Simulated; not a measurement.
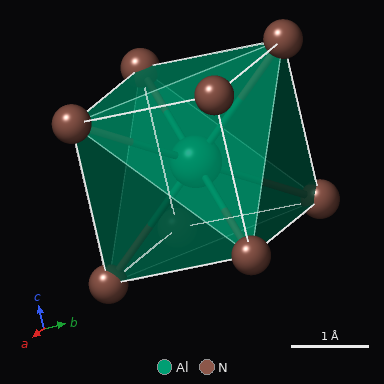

View slightly off an axis, drawn as a polyhedral model. The parallelepiped is the simulation cell.

Input deck:
```yaml
crystal:
  lattice:
    - [0.0, 2.1362439, 1.98365505]
    - [2.1362439, 0.0, 1.98365505]
    - [2.1362439, 2.1362439, 0.0]
  atoms:
    - { symbol: Al, position: [0.5, 0.5, 0.5] }
    - { symbol: "N", position: [0.0, 0.0, 0.0] }
basis:
  ecutwfc: 420
kpoints:
  mp_grid: { grid: [10, 10, 10] }
hamiltonian:
  xc: lda
scf:
  occupations: { method: gaussian, width: 0.05 }
output:
  forces: true
  stress: true
  eigenvalues: true
```
Run as:
```sh
dft run input.yaml --threads 1 --pin off --max-ram 1228MiB --backend cpu --events-out ev --progress --plain --runs-dir out
```

Setup: DFT LDA, scalar-relativistic, plane waves, PAW; plane waves up to 420 eV, Brillouin-zone sampling on a 10×10×10 mesh, Gaussian smearing of 0.05 eV, no spin polarisation.

Q: Is it conducting or gapped at this level?

A: An insulator at this level, with a gap of 3.15 eV on the k-mesh (the true edges may lie between mesh points, so the gap can be somewhat smaller).

Q: Would the cell expand or shrink if it could?

A: The computed pressure is -23.2 GPa (stretched: it would shrink). The stress isn't hydrostatic: its largest component is 27.2 GPa in size.

The structure was taken from a structure listed in the Materials Project. The cell was then strained or its atoms displaced on purpose. It was run through an electronic-structure code as a DFT input.

At this level of theory the cell isn't at rest (stretched, at -23 GPa), so its distances can differ from those at equilibrium, the more so the softer the solid.

Run time: the LDA single point behind this (2 atoms in its input) took 1 s of wall time on one thread (processor not recorded). The program was a development build.
